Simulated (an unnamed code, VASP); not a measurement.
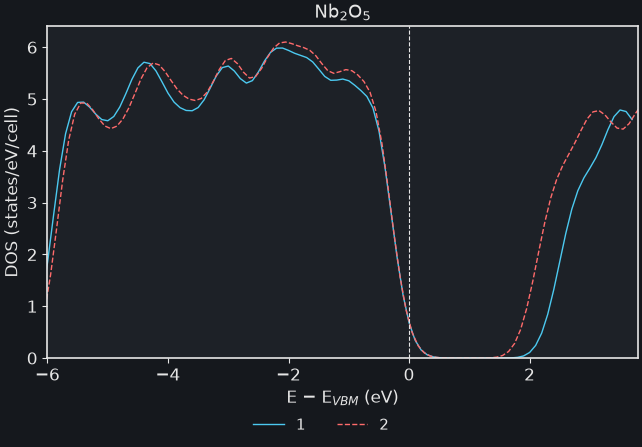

Total densities of states of Nb₂O₅, space group C2, 7 atoms in the primitive cell (a = 4.06 Å, b = 4.06 Å, c = 5.85 Å, α = 111.41°, β = 111.41°, γ = 80.70°), by two methods on the same cell. The DOS curves are built from the levels of the k mesh with Gaussians 0.55 eV wide, which also blur the band edges; ripples of that width can come from the mesh. Each is counted from its own valence-band top.

Which curve is which? The methods: revPBE (unnamed code), LAK (VASP).

1 is LAK (VASP); 2 is revPBE (unnamed code). LAK (VASP) gives a gap of 2.28 eV and revPBE (unnamed code) gives a gap of 1.92 eV.

Settings. LAK (VASP): VASP PAW PBE potentials, release 64 (Nb_sv, O), no spin polarisation, no spin-orbit coupling, 7×7×5 k mesh, 520 eV cutoff, Fermi-Dirac smearing of 0.05 eV (VASP). revPBE (unnamed code): unnamed-code PAW, no spin polarisation, no spin-orbit coupling, 7×7×5 k mesh, 420 eV cutoff, Fermi-Dirac smearing of 0.05 eV (unnamed code).

Gaps are the smallest over all k points computed. The two runs differ in program as well. The cell is at −2 GPa in revPBE (unnamed code) and −6 GPa in LAK (VASP). The PAW data sets were made with another functional. The cell comes from a database of computed structures, and whether it is the stable form of this composition wasn't checked. LDA, GGA and most meta-GGA functionals understate gaps.

Cost of the runs:

|  | unnamed code | VASP |
| --- | --- | --- |
| wall time | 13 s | not given |
| run on | 4 threads | 1 core |
| processor | Arm Neoverse V1 | Intel Xeon Platinum 8488C (Sapphire Rapids) |
| launch command | `dft run input.yaml --threads 4 --pin off --max-ram 11264MiB --backend cpu --events-out ev --progress --plain --runs-dir out` | `mpirun -np 1 vasp_std > vasp.out` |

Each time is that of a single run on a host shared with other jobs, which can slow it. A run may also have computed things that aren't shown. The unnamed code was a development build.
